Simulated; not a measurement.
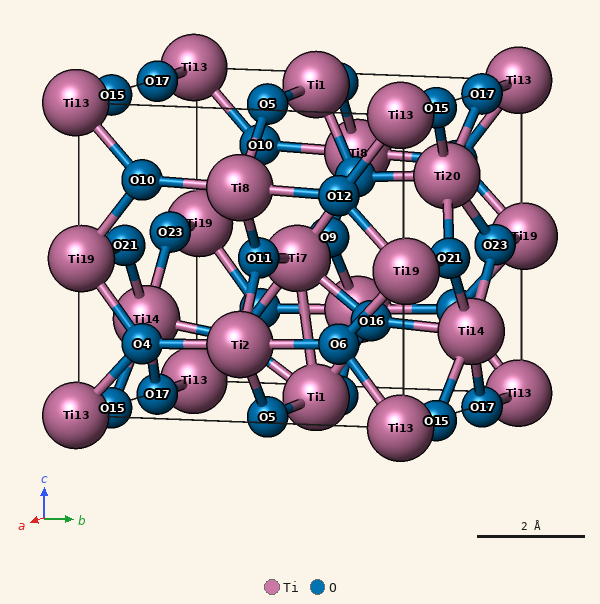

Fig. 1: The starting structure (ball-and-stick view of the cell of the calculation, seen slightly off an axis; atoms are numbered from 1 in the order of the input).

Ti$_{8}$O$_{15}$: nudged elastic band (part 1 of 3)

- system: Ti$_{8}$O$_{15}$ (defect cell, 23 atoms in the cell)
- method: DFT PBE-D3(BJ), scalar-relativistic, plane waves, PAW, PAW set soft_1, no spin polarisation

The structure derives from an entry of the Crystallography Open Database. It belongs to a series of runs on one base structure; here: band between the two ends. Figures and captions count atoms from 1; the log counts them from 0 in places.

**What the program printed**
```
Warning: neb: disabling space-group detection — the band's intermediate images generally break the endpoint symmetry, so no spatial operation reduces the k-mesh or symmetrises the density, except that a semilocal band can use its path's symmetry ahead of convergence; time reversal is kept, so that k and −k are solved as one point where they differ and the mesh holds both, and exact exchange and, on two spinor components, a DFT+U term hold to it where the run has them: on two components no moment then forms, and a state that bears one, which a typed moment (crystal.atoms[].spin; refused beside efield: under a hybrid functional) reaches, can lie lower, under hf by electronvolts; crystal.symmetry.detect: false (a key that needs symmetry detection or time reversal refuses this as the deck is read) with time_reversal: false beside it drops time reversal too
Engine: dft, x86_64-unknown-linux-gnu
Pseudopotentials: kind: paw
Pseudopotential: Ti, paw, valence charge 12, recommended cutoff 420 eV (normal), [file]
Pseudopotential: O, paw, valence charge 6, recommended cutoff 420 eV (normal), [file]
Functional definition: PBE
  parameter kappa = 0.804
  parameter beta = 0.06672455060314922
  exchange = pbe_x(kappa = kappa, mu = beta*pi^2/3)
  correlation = pbe_c(beta = beta)
parallel-image band execution: 2 concurrent image workers
NEB image 0
Crystal: 23 atoms, lattice volume = 249.799 Å³
Basis set: ecut = 420 eV, 4911 PW (Γ), exchange–correlation on 90×90×80 points (8 copies of the dense FFT grid, shifted against one another)
Bands: 116, of which v1, the nominal top of the filled ones, is band 93 counted from 1 (92 counted from 0)
Symmetry: 1 space group operations
k-points: 8
Non-local potential: Ti, projectors of the file, l = 0: 3, l = 1: 2, l = 2: 3, l = 3: 1
Non-local potential: O, projectors of the file, l = 0: 2, l = 1: 2, l = 2: 1
PAW form: soft (Blöchl's): semilocal exchange-correlation on the pseudo side does not see the compensation charge
PAW one-centre angular grid: Ti, 590 points (default); XC on 64 Gauss nodes
PAW one-centre angular grid: O, 110 points (default); XC on 64 Gauss nodes
Initial density: superposition of atomic densities (chi_scale 0.1, normalization cell, long waves kept (reshape's long-wave potential 0.08 eV rms))
Initial wavefunctions: pseudopotential atomic-orbital guess
Functional: x = pbe(κ = 0.804, μ = 0.2195149727645171), c = pbe(β = 0.06672455060314922)
SCF iter   1: F=—  HF=-28546.740932 eV  |F-HF|=—  |Δ(HF+E_count)|=         —  Δρ=6.86e-2  dr2=1.51e1  ethr=3.10e-3  ⟨swp⟩=4.6  Hψ=3041  notcnv=0  defer=14
preconditioner: auto → Resta (q_TF=auto, 2.597 Å⁻¹)  ε∞=8.3  [insulator: Δε(μ)=0.063 eV  Ē_g=9.620 eV  σ=0.020 eV  W_gap=0.97  n_scr=80 (ndim 8)  ℏωp=26.0 eV  f_vac=0.000  D(μ)=1.37/eV (n_scr^D=4)  ε∞_Penn≈8.3]
SCF iter   2: F=—  HF=-28545.259361 eV  |F-HF|=—  |Δ(HF+E_count)|=    1.48e0  Δρ=3.43e-2  dr2=3.71e0  ethr=3.10e-3  ⟨swp⟩=2.0  Hψ=1473  notcnv=0  defer=136
preconditioner: auto → Kerker (q_TF=auto, 2.597 Å⁻¹)  [metal: Δε(μ)=0.008 eV  Ē_g=9.569 eV  σ=0.020 eV  W_gap=0.22  n_scr=80 (ndim 8)  ℏωp=26.0 eV  f_vac=0.001  D(μ)=15.29/eV (n_scr^D=154)]
SCF iter   3: F=—  HF=-28545.008984 eV  |F-HF|=—  |Δ(HF+E_count)|=   2.50e-1  Δρ=1.93e-2  dr2=1.24e0  ethr=2.00e-3  ⟨swp⟩=2.1  Hψ=839  notcnv=0  defer=136
SCF iter   4: F=—  HF=-28544.917682 eV  |F-HF|=—  |Δ(HF+E_count)|=   9.13e-2  Δρ=1.23e-2  dr2=9.86e-1  ethr=6.65e-4  ⟨swp⟩=2.6  Hψ=1291  notcnv=0  defer=135
SCF iter   5: F=—  HF=-28544.900177 eV  |F-HF|=—  |Δ(HF+E_count)|=   1.75e-2  Δρ=5.43e-3  dr2=1.33e-1  ethr=5.30e-4  ⟨swp⟩=2.5  Hψ=1070  notcnv=0  defer=130
SCF iter   6: F=—  HF=-28544.904299 eV  |F-HF|=—  |Δ(HF+E_count)|=   4.12e-3  Δρ=3.28e-3  dr2=4.89e-2  ethr=7.14e-5  ⟨swp⟩=2.6  Hψ=865  notcnv=0  defer=130
SCF iter   7: F=—  HF=-28544.905020 eV  |F-HF|=—  |Δ(HF+E_count)|=   7.21e-4  Δρ=1.06e-3  dr2=5.83e-3  ethr=2.63e-5  ⟨swp⟩=2.0  Hψ=892  notcnv=0  defer=130
SCF iter   8: F=—  HF=-28544.905745 eV  |F-HF|=—  |Δ(HF+E_count)|=   7.24e-4  Δρ=9.03e-4  dr2=5.03e-3  ethr=3.14e-6  ⟨swp⟩=2.1  Hψ=1140  notcnv=0  defer=130
SCF iter   9: F=—  HF=-28544.905760 eV  |F-HF|=—  |Δ(HF+E_count)|=   1.51e-5  Δρ=4.16e-4  dr2=7.78e-4  ethr=2.70e-6  ⟨swp⟩=1.1  Hψ=799  notcnv=0  defer=130
SCF iter  10: F=—  HF=-28544.905757 eV  |F-HF|=—  |Δ(HF+E_count)|=   2.31e-6  Δρ=1.37e-4  dr2=1.01e-4  ethr=4.18e-7  ⟨swp⟩=1.9  Hψ=807  notcnv=0  defer=130
SCF iter  11: F=—  HF=-28544.905739 eV  |F-HF|=—  |Δ(HF+E_count)|=   1.86e-5  Δρ=7.68e-5  dr2=3.84e-5  ethr=5.43e-8  ⟨swp⟩=2.0  Hψ=1165  notcnv=0  defer=130
SCF iter  12: F=—  HF=-28544.905633 eV  |F-HF|=—  |Δ(HF+E_count)|=   1.06e-4  Δρ=3.44e-5  dr2=5.37e-6  ethr=2.06e-8  ⟨swp⟩=2.4  Hψ=1590  notcnv=0  defer=130
SCF iter  13: F=—  HF=-28544.905633 eV  |F-HF|=—  |Δ(HF+E_count)|=   6.97e-8  Δρ=1.38e-5  dr2=1.17e-6  ethr=2.89e-9  ⟨swp⟩=2.2  Hψ=1168  notcnv=0  defer=130
SCF iter  14: F=—  HF=-28544.905633 eV  |F-HF|=—  |Δ(HF+E_count)|=   7.43e-8  Δρ=5.73e-6  dr2=1.97e-7  ethr=6.26e-10  ⟨swp⟩=2.0  Hψ=1166  notcnv=0  defer=130
SCF iter  15: F=-28544.905633 eV  HF=-28544.905633 eV  |F-HF|=1.80e-8  |Δ(HF+E_count)|=   1.24e-8  Δρ=2.05e-6  dr2=3.24e-8  ethr=5.38e-11  ⟨swp⟩=4.0  Hψ=2682  notcnv=0
SCF 1 converged in 15 iterations: F = -28544.905633 eV  dr2 = 3.24e-8
  greatest PAW one-centre occupation: 0.999 electrons in one spin orbital (limit 2), on the Ti atom at site 1 (counted from 0), in its partial waves of l = 0
NSCF: frozen V_eff on 8 k-points
NEB image 8
SCF iter   1: F=—  HF=-28546.872354 eV  |F-HF|=—  |Δ(HF+E_count)|=         —  Δρ=7.05e-2  dr2=1.64e1  ethr=3.10e-3  ⟨swp⟩=4.8  Hψ=3000  notcnv=0  defer=11
preconditioner: auto → Kerker (q_TF=auto, 2.597 Å⁻¹)  [metal: Δε(μ)=0.010 eV  Ē_g=9.649 eV  σ=0.020 eV  W_gap=0.27  n_scr=80 (ndim 8)  ℏωp=26.0 eV  f_vac=0.000  D(μ)=15.13/eV (n_scr^D=154)]
SCF iter   2: F=—  HF=-28545.452766 eV  |F-HF|=—  |Δ(HF+E_count)|=    1.42e0  Δρ=3.62e-2  dr2=4.42e0  ethr=3.10e-3  ⟨swp⟩=2.0  Hψ=1455  notcnv=0  defer=138
preconditioner: auto → Resta (q_TF=auto, 2.597 Å⁻¹)  ε∞=8.3  [insulator: Δε(μ)=0.086 eV  Ē_g=9.608 eV  σ=0.020 eV  W_gap=0.57  n_scr=80 (ndim 8)  ℏωp=26.0 eV  f_vac=0.000  D(μ)=19.54/eV (n_scr^D=234)  ε∞_Penn≈8.3]
SCF iter   3: F=—  HF=-28544.925679 eV  |F-HF|=—  |Δ(HF+E_count)|=   5.27e-1  Δρ=1.84e-2  dr2=1.37e0  ethr=2.38e-3  ⟨swp⟩=2.9  Hψ=1889  notcnv=0  defer=134
SCF iter   4: F=—  HF=-28544.835796 eV  |F-HF|=—  |Δ(HF+E_count)|=   8.99e-2  Δρ=9.71e-3  dr2=3.74e-1  ethr=7.35e-4  ⟨swp⟩=2.9  Hψ=1240  notcnv=0  defer=129
SCF iter   5: F=—  HF=-28544.834370 eV  |F-HF|=—  |Δ(HF+E_count)|=   1.43e-3  Δρ=5.38e-3  dr2=1.44e-1  ethr=2.01e-4  ⟨swp⟩=3.2  Hψ=1117  notcnv=0  defer=129
SCF iter   6: F=—  HF=-28544.838008 eV  |F-HF|=—  |Δ(HF+E_count)|=   3.64e-3  Δρ=3.02e-3  dr2=4.20e-2  ethr=7.76e-5  ⟨swp⟩=3.2  Hψ=1011  notcnv=0  defer=122
SCF iter   7: F=—  HF=-28544.839170 eV  |F-HF|=—  |Δ(HF+E_count)|=   1.16e-3  Δρ=1.28e-3  dr2=5.51e-3  ethr=2.26e-5  ⟨swp⟩=2.5  Hψ=875  notcnv=0  defer=122
SCF iter   8: F=—  HF=-28544.839796 eV  |F-HF|=—  |Δ(HF+E_count)|=   6.27e-4  Δρ=5.22e-4  dr2=1.24e-3  ethr=2.96e-6  ⟨swp⟩=2.0  Hψ=1215  notcnv=0  defer=122
SCF iter   9: F=—  HF=-28544.840086 eV  |F-HF|=—  |Δ(HF+E_count)|=   2.89e-4  Δρ=7.92e-4  dr2=3.00e-3  ethr=6.69e-7  ⟨swp⟩=2.0  Hψ=1184  notcnv=0  defer=122  recentre
SCF iter  10: F=—  HF=-28544.839992 eV  |F-HF|=—  |Δ(HF+E_count)|=   9.32e-5  Δρ=3.62e-4  dr2=3.87e-4  ethr=6.69e-7  ⟨swp⟩=1.6  Hψ=815  notcnv=0  defer=122
SCF iter  11: F=—  HF=-28544.840075 eV  |F-HF|=—  |Δ(HF+E_count)|=   8.23e-5  Δρ=1.54e-4  dr2=1.06e-4  ethr=2.08e-7  ⟨swp⟩=2.0  Hψ=1184  notcnv=0  defer=122
[...]
  greatest PAW one-centre occupation: 0.999 electrons in one spin orbital (limit 2), on the Ti atom at site 13 (counted from 0), in its partial waves of l = 0
NSCF: frozen V_eff on 8 k-points
NEB end point (image 0): max|allowed force component| = 2.693e-2 eV/Å (the criterion of neb.relax_end_points is 1.000e-2)
NEB end point (image 8): max|allowed force component| = 1.491e-2 eV/Å (the criterion of neb.relax_end_points is 1.000e-2)
NEB image 1
preconditioner: auto → Resta (q_TF=auto, 2.597 Å⁻¹)  ε∞=8.3  [insulator: Δε(μ)=0.023 eV  Ē_g=9.603 eV  σ=0.020 eV  W_gap=0.58  n_scr=80 (ndim 8)  ℏωp=26.0 eV  f_vac=0.000  D(μ)=10.25/eV (n_scr^D=80)  ε∞_Penn≈8.3]
preconditioner: auto → Kerker (q_TF=auto, 2.597 Å⁻¹)  [metal: Δε(μ)=0.018 eV  Ē_g=9.556 eV  σ=0.020 eV  W_gap=0.47  n_scr=80 (ndim 8)  ℏωp=26.0 eV  f_vac=0.000  D(μ)=14.02/eV (n_scr^D=138)]
NEB image 2
preconditioner: auto → Resta (q_TF=auto, 2.597 Å⁻¹)  ε∞=8.3  [insulator: Δε(μ)=0.021 eV  Ē_g=9.607 eV  σ=0.020 eV  W_gap=0.54  n_scr=80 (ndim 8)  ℏωp=26.0 eV  f_vac=0.000  D(μ)=13.15/eV (n_scr^D=128)  ε∞_Penn≈8.3]
preconditioner: auto → Kerker (q_TF=auto, 2.597 Å⁻¹)  [metal: Δε(μ)=0.012 eV  Ē_g=9.550 eV  σ=0.020 eV  W_gap=0.33  n_scr=80 (ndim 8)  ℏωp=26.0 eV  f_vac=0.000  D(μ)=17.69/eV (n_scr^D=186)]
NEB image 3
Initial density: superposition of atomic densities (chi_scale 0.1, normalization cell, long waves kept (reshape's long-wave potential 0.09 eV rms))
preconditioner: auto → Resta (q_TF=auto, 2.597 Å⁻¹)  ε∞=8.3  [insulator: Δε(μ)=0.033 eV  Ē_g=9.623 eV  σ=0.020 eV  W_gap=0.76  n_scr=80 (ndim 8)  ℏωp=26.0 eV  f_vac=0.000  D(μ)=7.27/eV (n_scr^D=48)  ε∞_Penn≈8.3]
NEB image 4
preconditioner: auto → Resta (q_TF=auto, 2.597 Å⁻¹)  ε∞=8.3  [insulator: Δε(μ)=0.083 eV  Ē_g=9.635 eV  σ=0.020 eV  W_gap=1.00  n_scr=80 (ndim 8)  ℏωp=26.0 eV  f_vac=0.000  D(μ)=0.23/eV (n_scr^D=0)  ε∞_Penn≈8.3]
NEB image 5
preconditioner: auto → Resta (q_TF=auto, 2.597 Å⁻¹)  ε∞=8.3  [insulator: Δε(μ)=0.059 eV  Ē_g=9.629 eV  σ=0.020 eV  W_gap=0.96  n_scr=80 (ndim 8)  ℏωp=26.0 eV  f_vac=0.000  D(μ)=1.60/eV (n_scr^D=6)  ε∞_Penn≈8.3]
NEB image 6
preconditioner: auto → Resta (q_TF=auto, 2.597 Å⁻¹)  ε∞=8.3  [insulator: Δε(μ)=0.026 eV  Ē_g=9.622 eV  σ=0.020 eV  W_gap=0.64  n_scr=80 (ndim 8)  ℏωp=26.0 eV  f_vac=0.000  D(μ)=9.69/eV (n_scr^D=80)  ε∞_Penn≈8.3]
NEB image 7
preconditioner: auto → Resta (q_TF=auto, 2.597 Å⁻¹)  ε∞=8.3  [insulator: Δε(μ)=0.039 eV  Ē_g=9.626 eV  σ=0.020 eV  W_gap=0.83  n_scr=80 (ndim 8)  ℏωp=26.0 eV  f_vac=0.000  D(μ)=5.44/eV (n_scr^D=30)  ε∞_Penn≈8.3]
NEB iter   1: max|band force component| = 5.011e0 eV/Å  barrier→ = 2.7774 eV  barrier← = 2.7117 eV  Δτ_max = 0.0911 Å  (119 SCF iters)
NEB image 1
Initial density: handed on by an earlier stage of this run
Initial wavefunctions: those handed on with the density
preconditioner: auto → LDOS  [insulator: Δε(μ)=0.041 eV  Ē_g=9.578 eV  σ=0.020 eV  W_gap=0.60  n_scr=80 (ndim 8)  ℏωp=26.0 eV  f_vac=0.042  D(μ)=22.53/eV (n_scr^D=270)  ε∞_Penn≈8.3  β→1.0]
NEB image 2
preconditioner: auto → LDOS  [metal: Δε(μ)=0.007 eV  Ē_g=9.563 eV  σ=0.020 eV  W_gap=0.18  n_scr=80 (ndim 8)  ℏωp=26.0 eV  f_vac=0.035  D(μ)=22.30/eV (n_scr^D=270)  β→1.0]
NEB image 3
preconditioner: auto → LDOS  [insulator: Δε(μ)=0.064 eV  Ē_g=9.593 eV  σ=0.020 eV  W_gap=0.98  n_scr=80 (ndim 8)  ℏωp=26.0 eV  f_vac=0.032  D(μ)=1.35/eV (n_scr^D=4)  ε∞_Penn≈8.3  β→1.0]
NEB image 4
preconditioner: auto → LDOS  [insulator: Δε(μ)=0.036 eV  Ē_g=9.607 eV  σ=0.020 eV  W_gap=0.80  n_scr=80 (ndim 8)  ℏωp=26.0 eV  f_vac=0.033  D(μ)=6.71/eV (n_scr^D=40)  ε∞_Penn≈8.3  β→1.0]
NEB image 5
preconditioner: auto → LDOS  [insulator: Δε(μ)=0.034 eV  Ē_g=9.592 eV  σ=0.020 eV  W_gap=0.77  n_scr=80 (ndim 8)  ℏωp=26.0 eV  f_vac=0.031  D(μ)=7.42/eV (n_scr^D=48)  ε∞_Penn≈8.3  β→1.0]
NEB image 6
preconditioner: auto → LDOS  [metal: Δε(μ)=0.006 eV  Ē_g=9.561 eV  σ=0.020 eV  W_gap=0.16  n_scr=80 (ndim 8)  ℏωp=26.0 eV  f_vac=0.032  D(μ)=29.18/eV (n_scr^D=412)  β→1.0]
NEB image 7
preconditioner: auto → LDOS  [insulator: Δε(μ)=0.028 eV  Ē_g=9.586 eV  σ=0.020 eV  W_gap=0.56  n_scr=80 (ndim 8)  ℏωp=26.0 eV  f_vac=0.040  D(μ)=26.92/eV (n_scr^D=372)  ε∞_Penn≈8.3  β→1.0]
NEB iter   2: max|band force component| = 2.234e0 eV/Å  barrier→ = 2.3277 eV  barrier← = 2.2621 eV  Δτ_max = 0.1939 Å  (108 SCF iters)
[... from here on the SCF iterations and repeated set-up lines of each step are left out, up to the last step ...]
NEB image 1
NEB image 2
NEB image 3
NEB image 4
NEB image 5
NEB image 6
NEB image 7
NEB iter   3: max|band force component| = 1.071e0 eV/Å  barrier→ = 2.2194 eV  barrier← = 2.1537 eV  Δτ_max = 0.1471 Å  (104 SCF iters)
NEB image 1
NEB image 2
NEB image 3
NEB image 4
NEB image 5
NEB image 6
NEB image 7
NEB iter   4: max|band force component| = 4.605e-1 eV/Å  barrier→ = 2.2352 eV  barrier← = 2.1696 eV  CI = image 4  Δτ_max = 0.1171 Å  (97 SCF iters)
NEB image 1
NEB image 2
NEB image 3
NEB image 4
NEB image 5
NEB image 6
NEB image 7
NEB iter   5: max|band force component| = 3.232e-1 eV/Å  barrier→ = 2.2429 eV  barrier← = 2.1772 eV  CI = image 4  Δτ_max = 0.1790 Å  (104 SCF iters)
NEB image 1
NEB image 2
NEB image 3
NEB image 4
NEB image 5
NEB image 6
NEB image 7
NEB iter   6: max|band force component| = 7.096e-1 eV/Å  barrier→ = 2.2404 eV  barrier← = 2.1748 eV  CI = image 4  Δτ_max = 0.0992 Å  (95 SCF iters)
NEB image 1
NEB image 2
NEB image 3
NEB image 4
NEB image 5
NEB image 6
NEB image 7
NEB iter   7: max|band force component| = 4.751e-1 eV/Å  barrier→ = 2.2359 eV  barrier← = 2.1702 eV  CI = image 4  Δτ_max = 0.0967 Å  (93 SCF iters)
NEB image 1
NEB image 2
NEB image 3
NEB image 4
NEB image 5
NEB image 6
NEB image 7
NEB iter   8: max|band force component| = 3.111e-1 eV/Å  barrier→ = 2.2315 eV  barrier← = 2.1658 eV  CI = image 4  Δτ_max = 0.0551 Å  (91 SCF iters)
NEB image 1
NEB image 2
NEB image 3
NEB image 4
NEB image 5
NEB image 6
NEB image 7
NEB iter   9: max|band force component| = 1.700e-1 eV/Å  barrier→ = 2.2254 eV  barrier← = 2.1598 eV  CI = image 4  Δτ_max = 0.0294 Å  (91 SCF iters)
NEB image 1
NEB image 2
NEB image 3
NEB image 4
NEB image 5
NEB image 6
NEB image 7
NEB iter  10: max|band force component| = 1.617e-1 eV/Å  barrier→ = 2.2171 eV  barrier← = 2.1515 eV  CI = image 4  Δτ_max = 0.1009 Å  (84 SCF iters)
NEB image 1
NEB image 2
NEB image 3
NEB image 4
NEB image 5
NEB image 6
NEB image 7
NEB iter  11: max|band force component| = 5.303e-1 eV/Å  barrier→ = 2.2062 eV  barrier← = 2.1405 eV  CI = image 4  Δτ_max = 0.0500 Å  (83 SCF iters)
NEB image 1
NEB image 2
NEB image 3
NEB image 4
NEB image 5
NEB image 6
NEB image 7
NEB iter  12: max|band force component| = 3.973e-1 eV/Å  barrier→ = 2.1959 eV  barrier← = 2.1303 eV  CI = image 4  Δτ_max = 0.0496 Å  (86 SCF iters)
NEB image 1
NEB image 2
NEB image 3
NEB image 4
NEB image 5
NEB image 6
NEB image 7
NEB iter  13: max|band force component| = 5.499e-1 eV/Å  barrier→ = 2.1898 eV  barrier← = 2.1241 eV  CI = image 4  Δτ_max = 0.0251 Å  (90 SCF iters)
NEB image 1
NEB image 2
NEB image 3
NEB image 4
NEB image 5
NEB image 6
NEB image 7
NEB iter  14: max|band force component| = 2.263e-1 eV/Å  barrier→ = 2.1810 eV  barrier← = 2.1154 eV  CI = image 4  Δτ_max = 0.0251 Å  (79 SCF iters)
NEB image 1
NEB image 2
NEB image 3
NEB image 4
NEB image 5
NEB image 6
NEB image 7
NEB iter  15: max|band force component| = 1.227e-1 eV/Å  barrier→ = 2.1773 eV  barrier← = 2.1116 eV  CI = image 4  Δτ_max = 0.0147 Å  (71 SCF iters)
NEB image 1
NEB image 2
NEB image 3
NEB image 4
NEB image 5
NEB image 6
NEB image 7
NEB iter  16: max|band force component| = 7.410e-2 eV/Å  barrier→ = 2.1752 eV  barrier← = 2.1095 eV  CI = image 4  Δτ_max = 0.0148 Å  (72 SCF iters)
NEB image 1
NEB image 2
NEB image 3
NEB image 4
NEB image 5
NEB image 6
NEB image 7
NEB iter  17: max|band force component| = 5.458e-2 eV/Å  barrier→ = 2.1733 eV  barrier← = 2.1077 eV  CI = image 4  Δτ_max = 0.0182 Å  (69 SCF iters)
NEB image 1
NEB image 2
NEB image 3
NEB image 4
NEB image 5
NEB image 6
NEB image 7
NEB iter  18: max|band force component| = 5.045e-2 eV/Å  barrier→ = 2.1715 eV  barrier← = 2.1058 eV  CI = image 4  Δτ_max = 0.0226 Å  (73 SCF iters)
NEB image 1
NEB image 2
NEB image 3
NEB image 4
NEB image 5
NEB image 6
NEB image 7
NEB iter  19: max|band force component| = 5.500e-2 eV/Å  barrier→ = 2.1695 eV  barrier← = 2.1038 eV  CI = image 4  Δτ_max = 0.0114 Å  (79 SCF iters)
NEB image 1
NEB image 2
NEB image 3
NEB image 4
NEB image 5
NEB image 6
NEB image 7
NEB iter  20: max|band force component| = 1.094e-1 eV/Å  barrier→ = 2.1679 eV  barrier← = 2.1022 eV  CI = image 4  Δτ_max = 0.0057 Å  (73 SCF iters)
NEB image 1
NEB image 2
NEB image 3
NEB image 4
NEB image 5
NEB image 6
NEB image 7
NEB iter  21: max|band force component| = 4.523e-2 eV/Å  barrier→ = 2.1672 eV  barrier← = 2.1015 eV  CI = image 4  Δτ_max = 0.0057 Å  (72 SCF iters)
NEB image 4
NEB iter  22: max|band force component| = 5.705e-2 eV/Å  barrier→ = 2.1665 eV  barrier← = 2.1008 eV  CI = image 4  Δτ_max = 0.0114 Å  (7 SCF iters)
NEB image 1
NEB image 2
NEB image 3
NEB image 4
NEB image 5
NEB image 6
NEB image 7
NEB iter  23: max|band force component| = 1.514e-1 eV/Å  barrier→ = 2.1653 eV  barrier← = 2.0996 eV  CI = image 4  Δτ_max = 0.0057 Å  (74 SCF iters)
NEB image 1
NEB image 2
NEB image 3
NEB image 4
NEB image 5
NEB image 6
NEB image 7
NEB iter  24: max|band force component| = 4.432e-2 eV/Å  barrier→ = 2.1647 eV  barrier← = 2.0990 eV  CI = image 4  Δτ_max = 0.0114 Å  (69 SCF iters)
NEB image 4
NEB iter  25: max|band force component| = 9.219e-2 eV/Å  barrier→ = 2.1636 eV  barrier← = 2.0979 eV  CI = image 4  Δτ_max = 0.0229 Å  (8 SCF iters)
NEB image 1
NEB image 2
NEB image 3
NEB image 4
NEB image 5
NEB image 6
NEB image 7
NEB iter  26: max|band force component| = 7.647e-2 eV/Å  barrier→ = 2.1621 eV  barrier← = 2.0964 eV  CI = image 4  Δτ_max = 0.0227 Å  (83 SCF iters)
NEB image 1
preconditioner: auto → LDOS  [metal: Δε(μ)=0.011 eV  Ē_g=9.597 eV  σ=0.020 eV  W_gap=0.29  n_scr=80 (ndim 8)  ℏωp=26.0 eV  f_vac=0.042  D(μ)=21.19/eV (n_scr^D=254)  β→1.0]
NEB image 2
preconditioner: auto → LDOS  [metal: Δε(μ)=0.015 eV  Ē_g=9.542 eV  σ=0.020 eV  W_gap=0.41  n_scr=80 (ndim 8)  ℏωp=26.0 eV  f_vac=0.023  D(μ)=18.94/eV (n_scr^D=210)  β→1.0]
NEB image 3
preconditioner: auto → LDOS  [metal: Δε(μ)=0.020 eV  Ē_g=9.611 eV  σ=0.020 eV  W_gap=0.49  n_scr=80 (ndim 8)  ℏωp=26.0 eV  f_vac=0.025  D(μ)=16.69/eV (n_scr^D=178)  β→1.0]
NEB image 4
preconditioner: auto → LDOS  [insulator: Δε(μ)=0.029 eV  Ē_g=9.663 eV  σ=0.020 eV  W_gap=0.70  n_scr=80 (ndim 8)  ℏωp=26.0 eV  f_vac=0.029  D(μ)=9.02/eV (n_scr^D=80)  ε∞_Penn≈8.2  β→1.0]
NEB image 5
preconditioner: auto → LDOS  [insulator: Δε(μ)=0.067 eV  Ē_g=9.574 eV  σ=0.020 eV  W_gap=0.60  n_scr=80 (ndim 8)  ℏωp=26.0 eV  f_vac=0.022  D(μ)=22.07/eV (n_scr^D=262)  ε∞_Penn≈8.3  β→1.0]
NEB image 6
preconditioner: auto → LDOS  [metal: Δε(μ)=0.015 eV  Ē_g=9.585 eV  σ=0.020 eV  W_gap=0.40  n_scr=80 (ndim 8)  ℏωp=26.0 eV  f_vac=0.040  D(μ)=21.68/eV (n_scr^D=254)  β→1.0]
NEB image 7
preconditioner: auto → LDOS  [metal: Δε(μ)=0.019 eV  Ē_g=9.577 eV  σ=0.020 eV  W_gap=0.49  n_scr=80 (ndim 8)  ℏωp=26.0 eV  f_vac=0.042  D(μ)=16.65/eV (n_scr^D=178)  β→1.0]
NEB iter  27: max|band force component| = 7.421e-2 eV/Å  barrier→ = 2.1613 eV  barrier← = 2.0957 eV  CI = image 4  Δτ_max = 0.0229 Å  (81 SCF iters)
```

Run time: the PBE-D3(BJ) path search behind this (23 atoms in its input) took 21 min (wall time) on 2 threads of AMD EPYC 9R45 (Zen 5), with a peak memory of 1.6 GiB. The command was `dft run input.yaml --threads 2 --pin off --max-ram 5120MiB --backend cpu --events-out ev --progress --plain --runs-dir out`. The host was shared, so the time is rough. The program was a development build.
